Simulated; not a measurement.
Input

```
crystal:
  lattice:
    - [3.179064, 0.0, 0.0]
    - [0.0, 3.179064, 0.0]
    - [0.0, 0.0, 3.179064]
  atoms:
    - { symbol: Ti, position: [0.0, 0.0, 0.0] }
    - { symbol: Al, position: [0.5, 0.5, 0.5] }
basis:
  ecutwfc: 500
kpoints:
  mp_grid: { grid: [16, 16, 16] }
hamiltonian:
  xc: r2scan
scf:
  occupations: { method: gaussian, width: 0.15 }
output:
  forces: true
  stress: true
  eigenvalues: true
  write_density: true
  write_potential: true
  elf: true
  volumetric_format: npy
```

Launched as:

```sh
dft run input.yaml --threads 1 --pin off --max-ram 2560MiB --backend cpu --events-out ev --progress --plain --runs-dir out
```

Below, planes, directions and counts refer to the conventional cell (a = 3.18 Å, b = 3.18 Å, c = 3.18 Å, α = 90.00°, β = 90.00°, γ = 90.00°).

Space group Pm-3m; a structure from a database of computed crystals, not necessarily the ambient phase; computed without spin polarisation.

These are results of an electronic-structure code, DFT r2SCAN, scalar-relativistic, plane waves, PAW, not measurements.

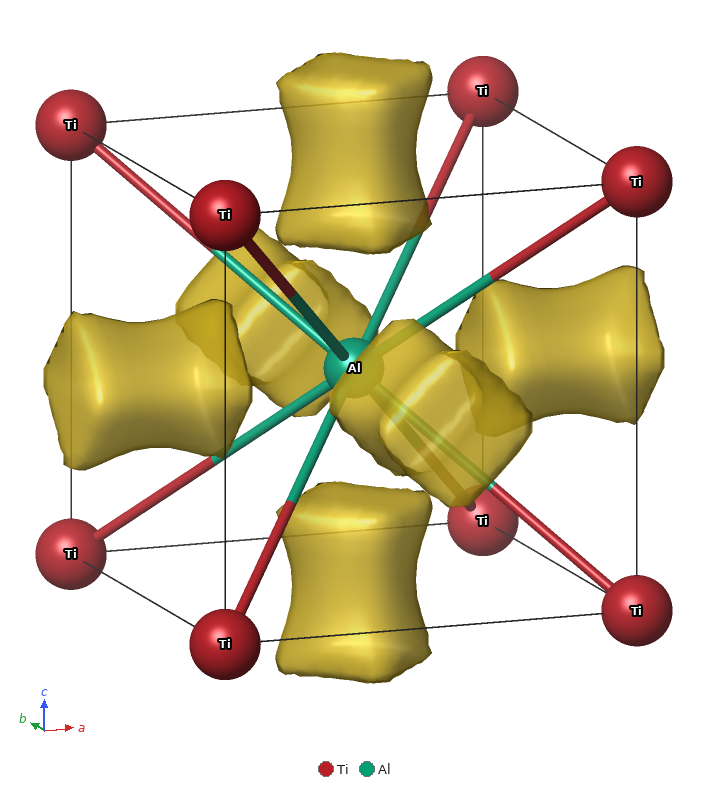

TiAl. Isosurface of the ELF at 0.65 (yellow), seen slightly off an axis. Core shells and regions of very low density are left out. Sticks mark near contacts.

Core electrons are frozen (PAW), and the valence fields are smoothed inside the atomic spheres.

### What do the ELF domains correspond to?

The ELF exceeds this value in three pockets between the atoms, centred on no nucleus (multi-centre or interstitial), counted in one cell of 2 atoms. Regions shared between cells count once. Profiles from the grid: Ti–Al (2.75 Å): the ELF is about 0.25 at the midpoint; no shared electron pair shows on this line.

### Metal or insulator at this level of theory?

It has no gap at the Fermi level at this level of theory.

A run of the r2SCAN single point behind this (2 atoms in its input) took 24 s of wall time on one thread of Intel Xeon at 2.5 GHz (Skylake/Cascade Lake), with a peak memory of 0.45 GiB. The host was shared, and the program was a development build.
